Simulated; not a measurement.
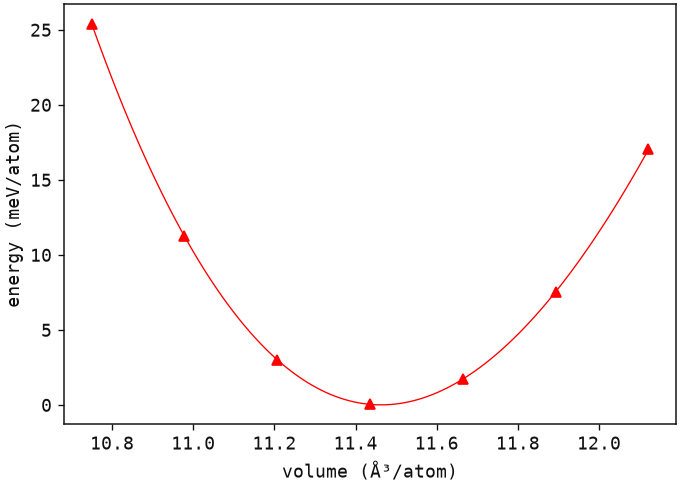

The plot gives the computed energy against volume for Cu, space group P6_3/mmc (No. 194).

Structure:
```
Cu
1.0
     2.53410    0.00000    0.00000
    -1.26705    2.19459    0.00000
     0.00000    0.00000    4.11257
Cu
2
Cartesian
  1.2670 0.7315 3.0844
  0.0000 1.4631 1.0281
```

Calculation: plane-wave DFT, no spin polarisation; energies at scaled volumes of the given cell, shape and fractions fixed, counted from the fit's minimum, third-order Birch-Murnaghan fit. Level: r2SCAN.

- k mesh: 12×12×7
- occupations: Fermi–Dirac
- smearing width: 0.05 eV
- potentials: built-in PAW
- wave cutoff: 500 eV
- density cutoff: 2000 eV

From this curve and the settings, what does the calculation give for the pressure at the same points?

The pressure falls from 12.17 GPa at volume 10.75 Å³/atom to −7.81 GPa at 12.12 Å³/atom, and changes sign near 11.46 Å³/atom.

```csv
volume (Å³/atom),pressure (GPa)
10.75,12.17
10.98,7.76
11.21,3.85
11.44,0.38
11.66,-2.69
11.89,-5.41
12.12,-7.81
```

Note: the atomic fractions, and in a volume scan the shape, are frozen while scaling, which makes layered, chain and framework solids too stiff.

Time and hardware: the r2SCAN equation of state behind this (2 atoms in its input) took 48 s of wall time on 2 threads of Intel Xeon at 2.5 GHz (Skylake/Cascade Lake). The host was shared, so the time is rough. The program was a development build.
